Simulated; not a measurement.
Take the following structure.

```
Eu Pt
1.0
     7.79342    0.00000    0.00000
     0.00000    7.79342    0.00000
     0.00000    0.00000    7.79342
Eu Pt
8 16
Direct
  0.00000 0.00000 0.00000
  0.25000 0.75000 0.75000
  0.00000 0.50000 0.50000
  0.25000 0.25000 0.25000
  0.50000 0.00000 0.50000
  0.75000 0.75000 0.25000
  0.50000 0.50000 0.00000
  0.75000 0.25000 0.75000
  0.62500 0.12500 0.12500
  0.62500 0.87500 0.87500
  0.37500 0.87500 0.12500
  0.37500 0.12500 0.87500
  0.62500 0.62500 0.62500
  0.62500 0.37500 0.37500
  0.37500 0.37500 0.62500
  0.37500 0.62500 0.37500
  0.12500 0.12500 0.62500
  0.12500 0.87500 0.37500
  0.87500 0.87500 0.62500
  0.87500 0.12500 0.37500
  0.12500 0.62500 0.12500
  0.12500 0.37500 0.87500
  0.87500 0.37500 0.12500
  0.87500 0.62500 0.87500
```

Characterise the structure given above.

Answer. The formula is EuPt$_{2}$. It is face-centred cubic, space group Fd-3m (No. 227). It adopts the structure known as cubic Laves phase (C15, MgCu₂ type). Counting shared atoms by their share gives 8 Eu, 16 Pt, or 24 atoms. Eu is coordinated by twelve Pt and four Eu (3.23 Å to Pt, 3.37 Å to Eu). The coordination shell of Pt holds six Eu and six Pt (3.23 Å to Eu, 2.76 Å to Pt). The bonds build a three-dimensional framework.

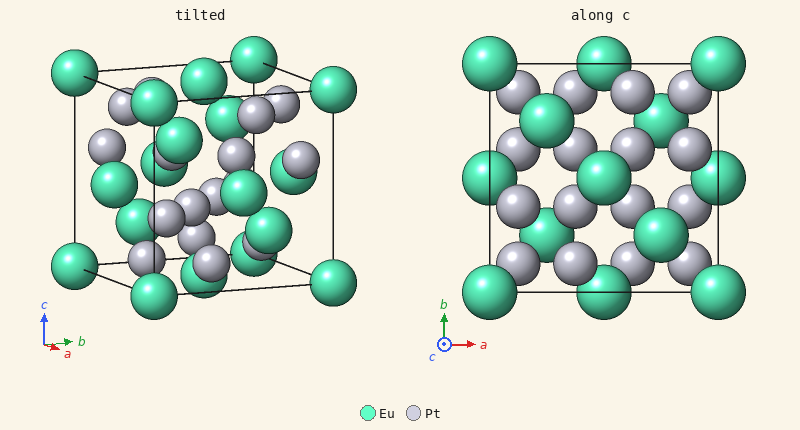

Spheres-only drawing of the structure, looking slightly off an axis and along the c axis. Lines trace the edges of the conventional unit cell. Colours: europium green, platinum light grey.

Origin: a structure as deposited in the Crystallography Open Database, scaled to 102.4 % of the listed volume; unrelaxed. It went into a calculation with the program.

Cost: the run behind this (12 atoms in its input) needed 54 s (wall time) on 2 threads (processor not recorded). The program was a development build.
